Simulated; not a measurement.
The structure in question:

```xyz
3
Lattice="3.3396 0.0000 0.0000 -1.6698 2.8922 0.0000 0.0000 0.0000 5.6160" Properties=species:S:1:pos:R:3 pbc="T T T"
Zr    0.0000    0.0000    0.0000
S     0.0000    1.9281    1.3995
S     1.6698    0.9641    4.2165
```

**Describe what this structure looks like.**

It has the composition ZrS$_{2}$. The symmetry is that of P-3m1 (No. 164), on a primitive hexagonal lattice. Its structure type: cadmium iodide (CdI₂, 1T) type. In the cell are 1 Zr, 2 S, which makes 1 formula unit. Each Zr is bonded to six S in an octahedral arrangement at 2.38 Å. S is surrounded by three Zr in a trigonal pyramidal arrangement at 2.38 Å. Not all metal-metal contacts are counted. The bonds build ZrS2 layers parallel to (001).

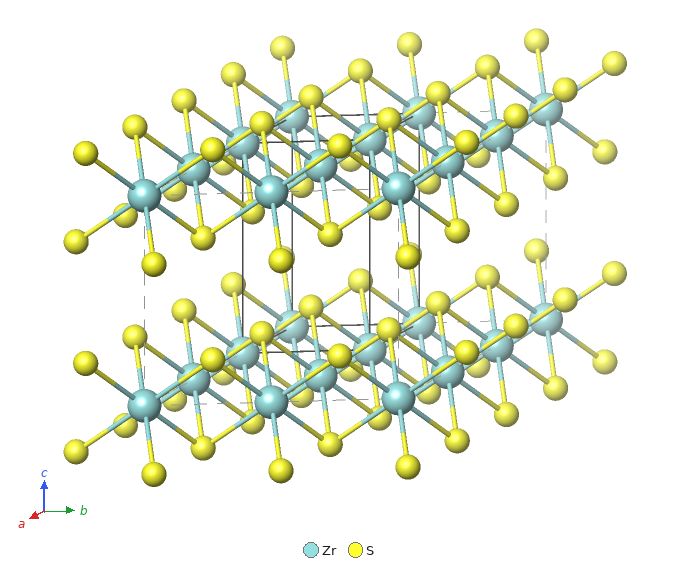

Ball-and-stick model, viewed slightly off an axis. The solid frame is a single conventional unit cell within a 3×2×1 block. A few atoms beyond the faces are included. Colours: zirconium light teal, sulfur yellow.

Its origin is a structure as deposited in the Crystallography Open Database. The cell was then strained or its atoms displaced on purpose. It was run through an electronic-structure code as a DFT input.

At this level of theory the run's own cell isn't at rest (compressed, at 36 GPa and force components up to 3.2 eV/Å), so its distances can differ from those at equilibrium, the more so the softer the solid.

Run time: the PBE single point behind this (3 atoms in its input) took 4.3 s (wall time) on one thread of Arm Neoverse V1, with a peak memory of 0.36 GiB. Command: `dft run input.yaml --threads 1 --pin off --max-ram 2560MiB --backend cpu --events-out ev --progress --plain --runs-dir out`. The host was shared with other jobs. The program was a development build.
